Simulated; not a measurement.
## C: single-point calculation

The run: single-point calculation of C (10 atoms in the cell). Method and program: DFT PBE, scalar-relativistic, plane waves, PAW, no spin polarisation.

The structure derives from an entry of the Crystallography Open Database. It belongs to a series of runs on one base structure; here: mode 1 (-200.6 1/cm) frozen in, largest displacement +0.228 A. Figures and captions count atoms from 1; the log counts them from 0 in places.

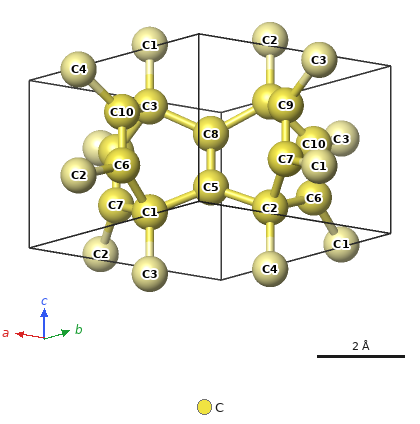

Fig. 1: The input geometry (ball-and-stick view of the cell of the calculation, seen at an oblique angle; neighbours outside the cell are drawn fainter; atoms are numbered from 1 in the order of the input).

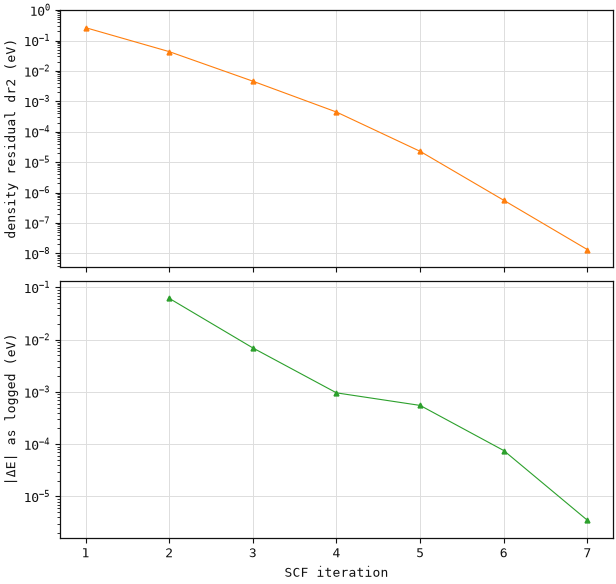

Fig. 2: Convergence of the self-consistent field: density residual dr2 and size of the energy change against the SCF iteration. The residual falls at every step.

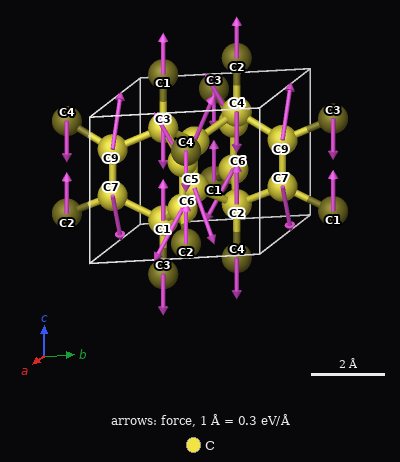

Fig. 3: Forces on the atoms as pink arrows (ball-and-stick view of the cell of the calculation, seen slightly off an axis; neighbours outside the cell are drawn fainter; atoms are numbered from 1 in the order of the input). The largest act on C5, C6, C7, C8, C9, C10 (0.50 eV/Å); C1, C2, C3, C4 (0.35 eV/Å). The geometry is not a stationary point of this energy.

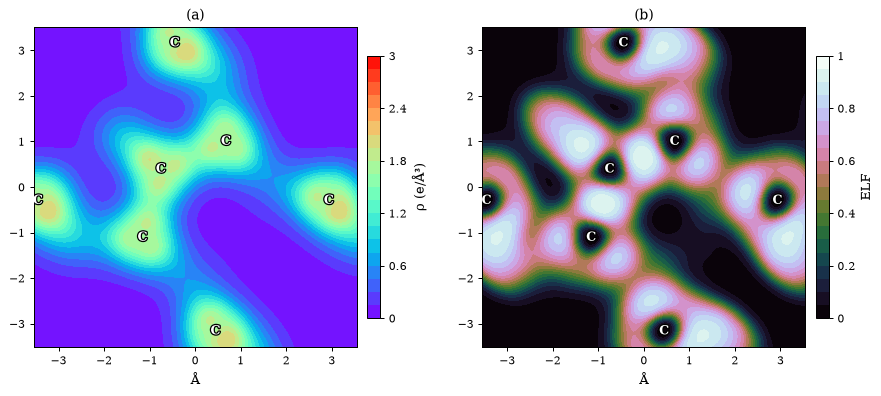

Fig. 4: (a) valence charge density (pseudo); (b) ELF on the (111) plane of the conventional cell. C–C (1.56 Å): ρ at the midpoint is about 1.5 e/Å³; the ELF peaks at about 0.95 between the atoms, as expected for localised, shared-pair bonding. Away from the nuclei the density in this plane falls to 0.005 e/Å³ at its lowest. The plotted fields are those of the smooth pseudo-waves, so they aren't physical inside the PAW spheres.

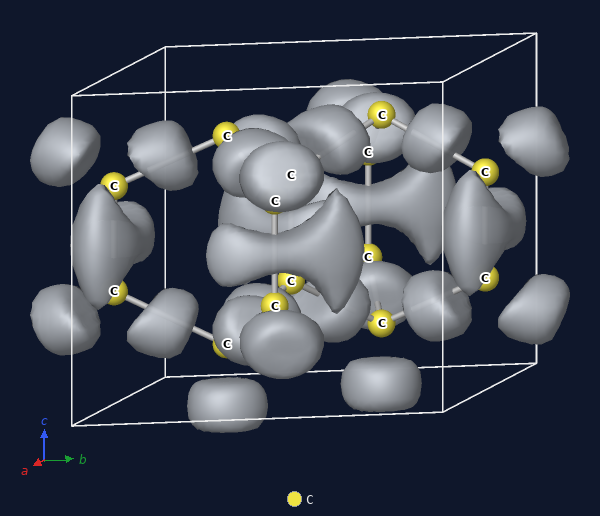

Fig. 5: Isosurface of the ELF at 0.75 (grey), seen slightly off an axis. Core shells and regions of very low density are left out. Sticks mark near contacts. The outline is the cell set on symmetry axes. Along the contacts the grid gives the following. C–C (1.33 Å): the ELF peaks at about 0.90 between the atoms (inside overlapping PAW spheres, so only a guide) (a multiple bond by its length, whose ELF region spreads away from the axis). C–C (1.53 Å): the ELF peaks at about 0.95 between the atoms (localised, shared-pair bonding).

The input that produced these results follows, with the program's output.

### Input
```yaml
crystal:
  lattice:
    - [4.8371701216, 0.0, 0.0]
    - [-2.4185850608, 4.1891122077, 0.0]
    - [0.0, 0.0, 4.1724817111]
  atoms:
    - { symbol: C, position: [0.6666666667, 0.3333333333, 0.1839325] }
    - { symbol: C, position: [0.3333333333, 0.6666666667, 0.1839325] }
    - { symbol: C, position: [0.6666666667, 0.3333333333, 0.8160675] }
    - { symbol: C, position: [0.3333333333, 0.6666666667, 0.8160675] }
    - { symbol: C, position: [0.4529683691, 0.4529683691, 0.3404600926] }
    - { symbol: C, position: [0.0, 0.5470316309, 0.3404600926] }
    - { symbol: C, position: [0.5470316309, 0.0, 0.3404600926] }
    - { symbol: C, position: [0.4529683691, 0.4529683691, 0.6595399074] }
    - { symbol: C, position: [0.5470316309, 0.0, 0.6595399074] }
    - { symbol: C, position: [0.0, 0.5470316309, 0.6595399074] }
basis:
  ecutwfc: 420
kpoints:
  mp_grid: { grid: [12, 12, 10] }
hamiltonian:
  xc: pbe
scf:
  occupations: { method: gaussian, width: 0.15 }
output:
  forces: true
  stress: true
  eigenvalues: true
  write_density: true
  write_potential: true
  elf: true
  volumetric_format: npy
```

Launched with:
```bash
dft run input.yaml --threads 2 --pin off --max-ram 5120MiB --backend cpu --events-out ev --progress --plain --runs-dir out
```

### The program's output
```
Engine: dft, x86_64-unknown-linux-gnu
Pseudopotentials: kind: paw
Pseudopotential: C, paw, valence charge 4, recommended cutoff 420 eV (normal), C.paw
Functional definition: PBE
  parameter kappa = 0.804
  parameter beta = 0.06672455060314922
  exchange = pbe_x(kappa = kappa, mu = beta*pi^2/3)
  correlation = pbe_c(beta = beta)
Crystal: 10 atoms, lattice volume = 84.549 Å³
Basis set: ecut = 420 eV, 1639 PW (Γ), exchange–correlation on 72×72×60 points (8 copies of the dense FFT grid, shifted against one another)
Bands: 30, of which v1, the nominal top of the filled ones, is band 20 counted from 1 (19 counted from 0)
Symmetry: 12 space group operations
Space group: P-62m (ITA 189), of the structure as read, at distance tolerance 4.4e-5 Å
k-points: 114 of 1440 (time reversal used)
Non-local potential: C, projectors of the file, l = 0: 2, l = 1: 2, l = 2: 1
PAW form: soft (Blöchl's): semilocal exchange-correlation on the pseudo side does not see the compensation charge
PAW one-centre angular grid: C, 110 points (default); XC on 64 Gauss nodes
Initial density: superposition of atomic densities (neutral atoms: chi_scale 0, normalization atom), corrected by the library's trained network
Initial wavefunctions: pseudopotential atomic-orbital guess
Functional: x = pbe(κ = 0.804, μ = 0.2195149727645171), c = pbe(β = 0.06672455060314922)
SCF iter   1: F=—  HF=-2503.847251 eV  |F-HF|=—  |Δ(HF+E_count)|=         —  Δρ=1.53e-2  dr2=2.65e-1  ethr=1.77e-3  ⟨swp⟩=6.0  Hψ=16185  notcnv=0  defer=59
preconditioner: auto → Resta (q_TF=auto, 2.408 Å⁻¹)  ε∞=4.0  [insulator: Δε(μ)=0.900 eV  Ē_g=14.767 eV  σ=0.150 eV  W_gap=1.00  n_scr=20 (ndim 8)  ℏωp=25.5 eV  f_vac=0.089  D(μ)=0.00/eV (n_scr^D=0)  ε∞_Penn≈4.0]
SCF iter   2: F=—  HF=-2503.785221 eV  |F-HF|=—  |Δ(HF+E_count)|=   6.20e-2  Δρ=7.35e-3  dr2=4.32e-2  ethr=6.63e-4  ⟨swp⟩=2.2  Hψ=5067  notcnv=0  defer=97
SCF iter   3: F=—  HF=-2503.778249 eV  |F-HF|=—  |Δ(HF+E_count)|=   6.97e-3  Δρ=2.16e-3  dr2=4.61e-3  ethr=1.08e-4  ⟨swp⟩=2.4  Hψ=4502  notcnv=0  defer=97
SCF iter   4: F=—  HF=-2503.779211 eV  |F-HF|=—  |Δ(HF+E_count)|=   9.62e-4  Δρ=4.96e-4  dr2=4.46e-4  ethr=1.15e-5  ⟨swp⟩=2.5  Hψ=4761  notcnv=0  defer=97
SCF iter   5: F=—  HF=-2503.779764 eV  |F-HF|=—  |Δ(HF+E_count)|=   5.53e-4  Δρ=1.38e-4  dr2=2.28e-5  ethr=1.12e-6  ⟨swp⟩=2.1  Hψ=4469  notcnv=0  defer=97
SCF iter   6: F=—  HF=-2503.779839 eV  |F-HF|=—  |Δ(HF+E_count)|=   7.56e-5  Δρ=2.58e-5  dr2=5.60e-7  ethr=5.71e-8  ⟨swp⟩=2.3  Hψ=5394  notcnv=0  defer=276
SCF iter   7: F=-2503.779843 eV  HF=-2503.779843 eV  |F-HF|=9.67e-8  |Δ(HF+E_count)|=   3.50e-6  Δρ=4.32e-6  dr2=1.34e-8  ethr=2.50e-10  ⟨swp⟩=16.8  Hψ=29167  notcnv=0
SCF 1 converged in 7 iterations: F = -2503.779843 eV  dr2 = 1.34e-8
  greatest PAW one-centre occupation: 0.666 electrons in one spin orbital (limit 2), on the C atom at site 8 (counted from 0), in its partial waves of l = 0
SCF converged after 7 iterations
Free energy (F): -2503.779843 eV
Harris-Foulkes:  -2503.779843 eV  (|F-HF|=9.67e-8)
Internal energy: -2503.779841 eV  (E = F + TS)
E sigma→0 (E₀):  -2503.779842 eV
Entropy (-TS):   -0.000002 eV (-0.000 meV/atom)
Fermi energy:    7.390333 eV
--- Per-component energies (eV) ---
  E_band       = -47.517556
  E_kinetic    = 901.120644
  E_local      = -1575.576751  (includes V_loc(G=0)·N_el)
  E_nonlocal   = 268.675487
  E_hartree    = 508.301071
  E_xc         = -478.416353
  E_vxc        = -592.648648  (∫ρ·V_xc dr)
  E_paw        = -991.522073  (= ΣΔE_a)
  E_vpaw       = -65.688987  (= ΣTr[D̂ρ^β])
  E_aug_tail   = 0.000088  (compensation charges beyond the density's cutoff)
  E_ewald      = -1136.361954
  E_smearing   = -0.000002  (= −TS)
  E_closure    = -0.000000  (closes the sum)
  Σ components = -2503.779843   (vs F -2503.779843, Δ=0.00e0)
--- Forces (eV/Å), atoms counted from 1 ---
  atom   1  C      0.00000000     0.00000000     0.35493141
  atom   2  C     -0.00000000     0.00000000     0.35493141
  atom   3  C      0.00000000     0.00000000    -0.35493141
  atom   4  C      0.00000000    -0.00000000    -0.35493141
  atom   5  C      0.12122888     0.20997458    -0.43924938
  atom   6  C      0.12122888    -0.20997458    -0.43924938
  atom   7  C     -0.24245776     0.00000000    -0.43924938
  atom   8  C      0.12122888     0.20997458     0.43924938
  atom   9  C     -0.24245776     0.00000000     0.43924938
  atom  10  C      0.12122888    -0.20997458     0.43924938
  max |Σ_I F_I| component: 3.33e-16 eV/Å
--- Stress (GPa, compression-positive) ---
       -8.670059       0.000000       0.000000
        0.000000      -8.670059       0.000000
        0.000000       0.000000      -0.523161
  P = ⅓ Tr σ = -5.9544 GPa (-59.544 kbar)
--- Band table (eV; the first three rows and the last of 114) ---
  k-point 0: bands = ["-12.4445", "-8.3211", "-6.9708", "-6.9708", "-6.4310", "-5.5164", "-3.0812", "-1.2121", "-1.0292", "-1.0292", "-0.8026", "-0.8026", "0.2067", "0.2067", "3.8698", "3.8698", "4.8066", "5.5762", "5.5762", "6.6821", "11.3500", "11.5790", "11.5790", "12.2374", "12.2374", "12.3989", "15.5360", "15.5360", "15.9405", "15.9475"]
  k-point 1: bands = ["-12.3856", "-8.2569", "-7.1887", "-6.9345", "-6.9345", "-4.6640", "-3.5685", "-1.3682", "-1.3682", "-0.8708", "-0.8708", "-0.6863", "0.7036", "0.7036", "3.6505", "3.6505", "4.6301", "5.6406", "5.6406", "6.6746", "11.3065", "11.4607", "11.4607", "12.3631", "12.5607", "12.5607", "15.5594", "15.5594", "15.7470", "16.0848"]
  k-point 2: bands = ["-12.2123", "-8.1648", "-8.0645", "-6.8333", "-6.8333", "-4.4241", "-3.4055", "-2.0603", "-2.0603", "-0.6990", "-0.6990", "0.2629", "1.4740", "1.4740", "3.1218", "3.1218", "4.0886", "5.7776", "5.7776", "6.6906", "11.1509", "11.1777", "11.1777", "12.3100", "13.4277", "13.4277", "15.5496", "15.5804", "15.5804", "16.1051"]
  k-point 113: bands = ["-10.1213", "-10.1213", "-8.8528", "-8.8528", "-6.7705", "-3.6409", "-2.1733", "-2.1733", "-0.4709", "-0.4709", "1.7456", "1.7456", "1.7876", "1.8816", "1.8816", "2.1508", "2.7836", "4.3661", "5.9765", "5.9765", "7.7295", "10.5558", "10.5558", "14.6562", "14.6562", "15.6607", "16.0243", "16.0243", "16.3316", "16.3316"]
```

### Summary

| quantity | value |
| --- | --- |
| outcome | converged |
| space group (tolerance 0.01 Å) | P-62m (189) |
| electrons treated | 40 |
| free energy | −2503.7798 eV |
| Fermi energy | 7.390 eV |
| gap on the k-point mesh | 0.74 eV |
| pressure | −5.95 GPa |
| largest force (length of the vector) | 0.502 eV/Å |
| hardware | 2 threads of Intel Xeon @ 2.50GHz (Skylake/Cascade Lake), 64 GiB of memory available, shared host |
| wall time | 16 s (CPU time 32 s) |
| peak memory | 0.54 GiB |
